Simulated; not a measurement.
## Single-point calculation of TiGa26P27 (charge +1)

- system: TiGa26P27 (defect cell, 54 atoms in the cell, total charge +1)
- method: DFT, PBE, plane waves, PAW

The structure derives from a Materials Project entry. The run did not end well.

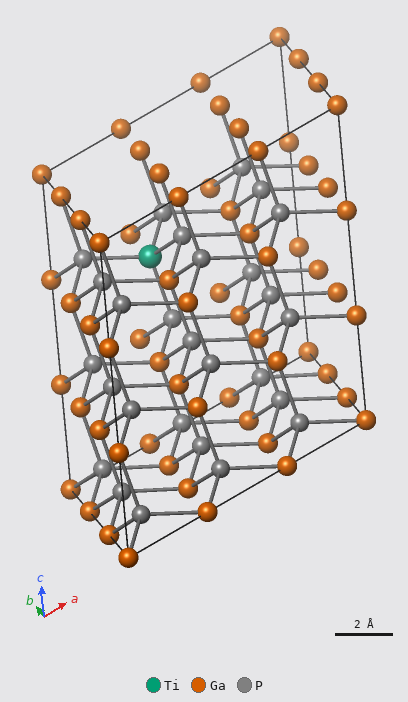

*The structure (ball-and-stick view of the cell of the calculation, seen slightly off an axis).*

The input:
```yaml
crystal:
  lattice:
    - [0.0, 8.2576754313, -8.2576754313]
    - [8.2576754313, 8.2576754313, 0.0]
    - [8.2576754313, 0.0, -8.2576754313]
  atoms:
    - { symbol: Ti, position: [0.3329569592, 0.6667079766, 0.6671089555], spin: 2.0 }
    - { symbol: Ga, position: [0.3315002164, 1.0038104939, 0.6656158987] }
    - { symbol: Ga, position: [0.3314377828, 0.3326024538, 0.6656515875] }
    - { symbol: Ga, position: [-0.0011739157, 0.6652371758, 0.6655966332] }
    - { symbol: Ga, position: [-0.0011325118, 0.0038225946, 0.6655923535] }
    - { symbol: Ga, position: [-0.0002101482, 0.3335630776, 0.6665700978] }
    - { symbol: Ga, position: [0.67007151, 0.6652290976, 0.6655974382] }
    - { symbol: Ga, position: [0.6666816996, 0.0004465637, 0.6659275855] }
    - { symbol: Ga, position: [0.6700939307, 0.332554932, 0.6655859635] }
    - { symbol: Ga, position: [0.3314409792, 0.6652731734, 0.3329797409] }
    - { symbol: Ga, position: [0.3314747761, 0.0037992164, 0.3329658783] }
    - { symbol: Ga, position: [0.3324468043, 0.3335635044, 0.333933003] }
    - { symbol: Ga, position: [-0.0002133672, 0.666185518, 0.3339436683] }
    - { symbol: Ga, position: [-0.0008324889, 0.0005158352, 0.333313145] }
    - { symbol: Ga, position: [-0.0001900421, 0.3335579506, 0.3339398393] }
    - { symbol: Ga, position: [0.6700794458, 0.6652215591, 0.3329433665] }
    - { symbol: Ga, position: [0.6667421006, 0.0005086987, 0.3332989342] }
    - { symbol: Ga, position: [0.6666936786, 0.3329486187, 0.3333177289] }
    - { symbol: Ga, position: [0.3314787734, 0.6652457632, 1.0041882011] }
    - { symbol: Ga, position: [0.331799913, 0.0004154003, 1.0008179002] }
    - { symbol: Ga, position: [0.3314427841, 0.3325814449, 1.0041854735] }
    - { symbol: Ga, position: [-0.0011588642, 0.6652274325, 1.0042050984] }
    - { symbol: Ga, position: [-0.0008219673, 0.0004976494, 1.0008670083] }
    - { symbol: Ga, position: [-0.0008466874, 0.3329377267, 1.0008867345] }
    - { symbol: Ga, position: [0.6666784551, 0.665555177, 1.0008217175] }
    - { symbol: Ga, position: [0.66665326, 0.0004603359, 1.0008187481] }
    - { symbol: Ga, position: [0.6667219759, 0.3329358812, 1.0008817893] }
    - { symbol: P, position: [0.4169632359, 0.7507028944, 0.415127051] }
    - { symbol: P, position: [0.4168973716, 0.0837695622, 0.4165949761] }
    - { symbol: P, position: [0.4168618543, 0.4162508739, 0.4166272553] }
    - { symbol: P, position: [0.0824408037, 0.7506801064, 0.4165990065] }
    - { symbol: P, position: [0.0824742772, 0.083755813, 0.4165959089] }
    - { symbol: P, position: [0.0829578708, 0.4167173381, 0.4170986213] }
    - { symbol: P, position: [0.7499982905, 0.7506623037, 0.4165910398] }
    - { symbol: P, position: [0.7497051903, 0.0834876154, 0.4168173482] }
    - { symbol: P, position: [0.7500149842, 0.4162154062, 0.4165841501] }
    - { symbol: P, position: [0.4167450794, 0.7504882622, 0.0833265029] }
    - { symbol: P, position: [0.4167288683, 0.0829270719, 0.0833084855] }
    - { symbol: P, position: [0.4168762585, 0.4162236301, 0.0841360617] }
    - { symbol: P, position: [0.0824731662, 0.7506614488, 0.0841412848] }
    - { symbol: P, position: [0.0826869405, 0.0834729478, 0.0838471389] }
    - { symbol: P, position: [0.0824436342, 0.4162266375, 0.0841412895] }
    - { symbol: P, position: [0.7491706947, 0.7505278642, 0.0832829389] }
    - { symbol: P, position: [0.7497193636, 0.0834798655, 0.0838399755] }
    - { symbol: P, position: [0.7496925215, 0.4164468616, 0.0838569639] }
    - { symbol: P, position: [0.4169567129, 0.7507057769, 0.7510818881] }
    - { symbol: P, position: [0.4167447282, 0.0829509977, 0.7508793855] }
    - { symbol: P, position: [0.4169688819, 0.4147335688, 0.7510856655] }
    - { symbol: P, position: [0.0809810091, 0.7507081035, 0.7510907312] }
    - { symbol: P, position: [0.0824904432, 0.0837612677, 0.7510332174] }
    - { symbol: P, position: [0.082433729, 0.4162348015, 0.7510537736] }
    - { symbol: P, position: [0.7491479916, 0.7505184518, 0.7508904345] }
    - { symbol: P, position: [0.7492002487, 0.0828978551, 0.7508851444] }
    - { symbol: P, position: [0.7499975487, 0.4162173717, 0.7510293713] }
  host:
    lattice:
      - [0.0, 2.7525584771, 2.7525584771]
      - [2.7525584771, 0.0, 2.7525584771]
      - [2.7525584771, 2.7525584771, 0.0]
    atoms:
      - { symbol: Ga, position: [0.0, 0.0, 0.0] }
      - { symbol: P, position: [0.75, 0.75, 0.75] }
total_charge: 1
basis:
  ecutwfc: 420
  xc_grid: 2
kpoints:
  mp_grid: { grid: [2, 2, 2], shift: [0.0, 0.0, 0.0] }
hamiltonian:
  xc: pbe
scf:
  occupations: { method: gaussian, width: 0.01 }
  algorithm: direct_min
output:
  forces: true
  eigenvalues: true
magnetization:
  spin_polarized: true
```

Run as:
```bash
dft run input.yaml --threads 8 --pin off --max-ram 20480MiB --backend cpu --events-out ev --progress --plain --runs-dir out
```

What the program printed:
```
Engine: dft, x86_64-unknown-linux-gnu
Pseudopotentials: kind: paw
Pseudopotential: Ti, paw, valence charge 12, recommended cutoff 420 eV (normal), Ti.paw
Pseudopotential: Ga, paw, valence charge 13, recommended cutoff 420 eV (normal), Ga.paw
Pseudopotential: P, paw, valence charge 5, recommended cutoff 420 eV (normal), P.paw
Functional definition: PBE
  parameter kappa = 0.804
  parameter beta = 0.06672455060314922
  exchange = pbe_x(kappa = kappa, mu = beta*pi^2/3)
  correlation = pbe_c(beta = beta)
Crystal: 54 atoms, lattice volume = 1126.169 Å³
Basis set: ecut = 420 eV, 22123 PW (Γ), exchange–correlation on 160×160×160 points (8 copies of the dense FFT grid, shifted against one another)
Bands: 297, of which v1, the nominal top of the filled ones, is band 242 counted from 1 (241 counted from 0)
Symmetry: 1 space group operations
Space group: P1 (ITA 1), of the structure as read, at distance tolerance 1.0e-4 Å
Magnetic group: BNS 1.1 (UNI 1), of the structure as read, at distance tolerance 1.0e-4 Å
k-points: 8
Non-local potential: Ti, projectors of the file, l = 0: 3, l = 1: 2, l = 2: 3, l = 3: 1
Non-local potential: Ga, projectors of the file, l = 0: 2, l = 1: 2, l = 2: 3, l = 3: 1
Non-local potential: P, projectors of the file, l = 0: 2, l = 1: 2, l = 2: 2
PAW form: soft (Blöchl's): semilocal exchange-correlation on the pseudo side does not see the compensation charge
PAW one-centre angular grid: Ti, 590 points (default); XC on 64 Gauss nodes
PAW one-centre angular grid: Ga, 590 points (default); XC on 64 Gauss nodes
PAW one-centre angular grid: P, 110 points (default); XC on 64 Gauss nodes
Initial density: superposition of atomic densities (chi_scale 0.1, normalization cell, long waves kept (reshape's long-wave potential 0.13 eV rms))
Starting moments: Σ|m| = 2 μB on 1 of 54 sites
Initial wavefunctions: pseudopotential atomic-orbital guess
Functional: x = pbe(κ = 0.804, μ = 0.2195149727645171), c = pbe(β = 0.06672455060314922)
iter 1 solved again at ethr=6.04e-3 eV; its pass at ethr=1.00e-1 eV (dr2=2.93e1 eV) is discarded
SCF iter   1: F=—  HF=-121298.498380 eV  |F-HF|=—  |Δ(HF+E_count)|=         —  Δρ=2.73e-2 (↑2.40e-2 ↓2.73e-2)  dr2=3.01e1  dr2_m=1.47e0  M=0.000 μB ∫|m|=0.538 μB  β_m=0.30  ethr=6.04e-3  ⟨swp⟩=11.8  Hψ=25256  notcnv=1
Mixer restart at iter 1: flushing history
preconditioner: auto → Resta (q_TF=auto, 2.370 Å⁻¹)  ε∞=4.4  [insulator: Δε(μ)=0.195 eV  Ē_g=13.092 eV  σ=0.010 eV  W_gap=1.00  n_scr=258 (ndim 8)  ℏωp=24.1 eV  f_vac=0.000  D(μ)=0.00/eV (n_scr^D=0)  ε∞_Penn≈4.4]
spin=Collinear: Resta preconditioning applied to the charge; magnetization (m = ρ↑ − ρ↓) channel mixes plain (no charge-response kernel on spin).
SCF iter   2: F=—  HF=-121294.134987 eV  |F-HF|=—  |Δ(HF+E_count)|=    4.36e0  Δρ=1.95e-2 (↑1.83e-2 ↓1.95e-2)  dr2=1.43e1  dr2_m=7.99e-1  M=0.000 μB ∫|m|=0.416 μB  β_m=0.63  ethr=6.04e-3  ⟨swp⟩=3.5  Hψ=9957  notcnv=0
iter 3 solved again at ethr=9.75e-5 eV; its pass at ethr=2.96e-3 eV (dr2=4.72e-1 eV) is discarded
SCF iter   3: F=—  HF=-121291.215891 eV  |F-HF|=—  |Δ(HF+E_count)|=    2.92e0  Δρ=3.66e-3 (↑3.12e-3 ↓3.66e-3)  dr2=4.75e-1  dr2_m=1.15e-2  M=0.000 μB ∫|m|=0.124 μB  ethr=9.75e-5  ⟨swp⟩=13.1  Hψ=25633  notcnv=19  defer=118
Mixer restart at iter 3: flushing history
SCF iter   4: F=—  HF=-121291.321485 eV  |F-HF|=—  |Δ(HF+E_count)|=   1.06e-1  Δρ=1.82e-3 (↑1.82e-3 ↓1.71e-3)  dr2=9.57e-2  dr2_m=2.15e-4  M=0.000 μB ∫|m|=0.042 μB  ethr=9.75e-5  ⟨swp⟩=14.1  Hψ=15865  notcnv=8  defer=26
Mixer restart at iter 4: flushing history
SCF iter   5: F=—  HF=-121291.253094 eV  |F-HF|=—  |Δ(HF+E_count)|=   6.84e-2  Δρ=2.37e-4 (↑2.25e-4 ↓2.37e-4)  dr2=4.46e-3  dr2_m=5.32e-5  M=0.000 μB ∫|m|=0.020 μB  ethr=1.98e-5  ⟨swp⟩=12.7  Hψ=12285  notcnv=24  defer=42
Mixer restart at iter 5: flushing history
SCF iter   6: F=—  HF=-121291.252611 eV  |F-HF|=—  |Δ(HF+E_count)|=   4.83e-4  Δρ=1.71e-4 (↑1.71e-4 ↓1.46e-4)  dr2=1.75e-3  dr2_m=4.52e-6  M=0.000 μB ∫|m|=0.007 μB  ethr=9.22e-7  ⟨swp⟩=9.8  Hψ=15215  notcnv=8  defer=110
SCF iter   7: F=—  HF=-121291.252178 eV  |F-HF|=—  |Δ(HF+E_count)|=   4.33e-4  Δρ=6.11e-5 (↑6.11e-5 ↓5.25e-5)  dr2=4.97e-4  dr2_m=1.94e-6  M=0.000 μB ∫|m|=0.005 μB  ethr=3.62e-7  ⟨swp⟩=7.1  Hψ=11291  notcnv=3  defer=75
SCF iter   8: F=—  HF=-121291.252076 eV  |F-HF|=—  |Δ(HF+E_count)|=   1.02e-4  Δρ=1.36e-5 (↑9.16e-6 ↓1.36e-5)  dr2=1.83e-5  dr2_m=3.12e-7  M=0.000 μB ∫|m|=0.003 μB  ethr=1.03e-7  ⟨swp⟩=3.8  Hψ=9002  notcnv=0  defer=69
SCF iter   9: F=—  HF=-121291.252074 eV  |F-HF|=—  |Δ(HF+E_count)|=   2.13e-6  Δρ=5.90e-6 (↑5.90e-6 ↓3.77e-6)  dr2=1.79e-6  dr2_m=8.67e-8  M=0.000 μB ∫|m|=0.001 μB  ethr=3.78e-9  ⟨swp⟩=4.8  Hψ=11222  notcnv=0  defer=53
```

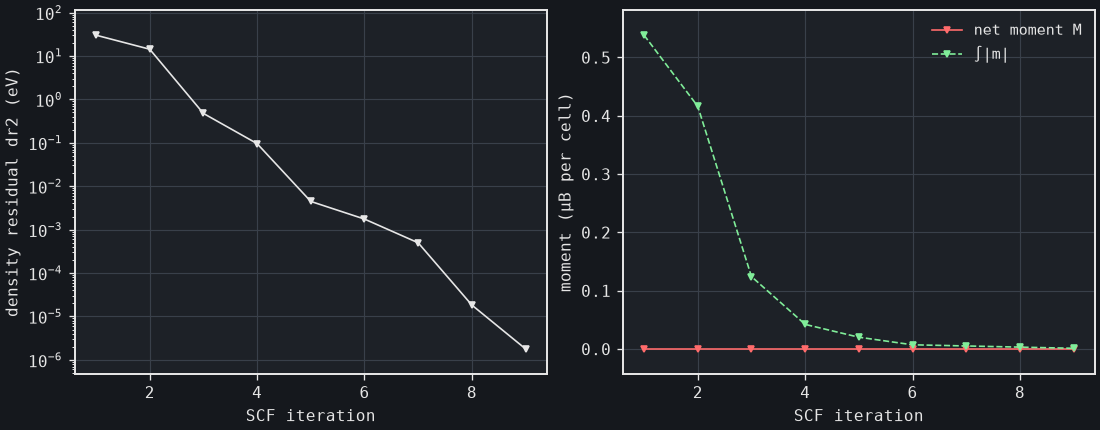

*Convergence of the self-consistent field: density residual dr2 and magnetic moment against the SCF iteration.*

The run ended after 9 iterations. The net moment stays at 0.0 μB per cell, and ∫|m| falls to zero.

```
Mixer restart at iter 9: flushing history
Error: SIGTERM received: cancelled by the caller after 9 completed SCF iterations
```

What the run reported:

- outcome: stopped at the time limit
- hardware: 8 threads of AMD EPYC (Zen 5), 32 GiB of memory available, shared host
- wall time: 2.6 min (CPU time 19 min)
- peak memory: 15 GiB

Settings chosen away from the usual ones: scf.algorithm set to direct_min. The run was cut off by its time limit, so the output is incomplete.
